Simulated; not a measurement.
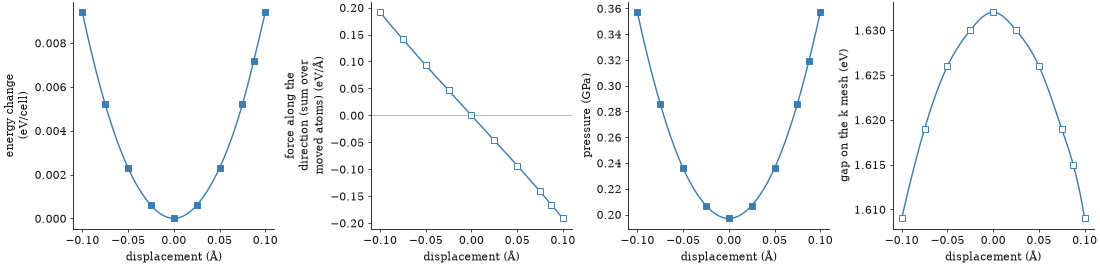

The picture above shows the energy change, force along the direction (sum over moved atoms), pressure and gap on the k mesh against displacement for HgF, space group I4/mmm (No. 139).

Structure:
```yaml
crystal:
  lattice:
    - [-1.83000, 1.83000, 5.45000]
    - [1.83000, -1.83000, 5.45000]
    - [1.83000, 1.83000, -5.45000]
  atoms:
    - { symbol: Hg, position: [0.11100, 0.11100, 0.00000] }
    - { symbol: Hg, position: [0.88900, 0.88900, 0.00000] }
    - { symbol: F, position: [0.32300, 0.32300, 0.00000] }
    - { symbol: F, position: [0.67700, 0.67700, 0.00000] }
```

How it was computed, with an electronic-structure code: all atoms of one element of a crystal moved along a line, all else fixed, by plane-wave density functional theory with PAW datasets, free energies less that of the undisturbed cell, pressure positive in compression; scalar-relativistic. Level: r2SCAN, no spin polarisation.

- wave cutoff: 500 eV
- k mesh: 10×10×10
- occupations: Gaussian
- smearing width: 0.05 eV
- k shift: (0, 0, 0) (mesh steps)
- start: as given
- moved element: Hg
- direction: (−0.6813, −0.6813, 0.2678) (Cartesian unit vector)

The points at displacement −0.075, −0.025, 0.05 and 0.1 follow from computed ones by symmetry.

Q: Is the given structure stable along this path?

A: Yes: the energy rises on both sides of the starting structure, which is therefore a minimum along this path.

Q: How does the force along the direction (sum over moved atoms) vary with displacement?

A: It falls from 0.1914 eV/Å at displacement −0.1000 Å to −0.1914 eV/Å at 0.1000 Å, and changes sign near 0.000 Å.

Q: What does the pressure do across the range?

A: It goes from 0.357 GPa at displacement −0.1000 Å to 0.357 GPa at 0.1000 Å, not monotonically, with a low of 0.197 GPa at 0.0000 Å.

Q: How does the gap on the k mesh respond?

A: It stays open and runs from 1.609 eV at displacement −0.1000 Å to 1.609 eV at 0.1000 Å, with its largest value, 1.632 eV, at 0.0000 Å.

Note: reference crystal is not relaxed.

Time and hardware: 6 of the runs behind this (r2SCAN single point; inputs of 4 atoms) needed 45 s to 3.3 min of wall time each (median 2.6 min), on one thread of Arm Neoverse V1. Launch command: `dft run input.yaml --threads 1 --pin off --max-ram 2560MiB --backend cpu --events-out ev --progress --plain --runs-dir out`. The hosts were shared, so the times are rough. The program was a development build.
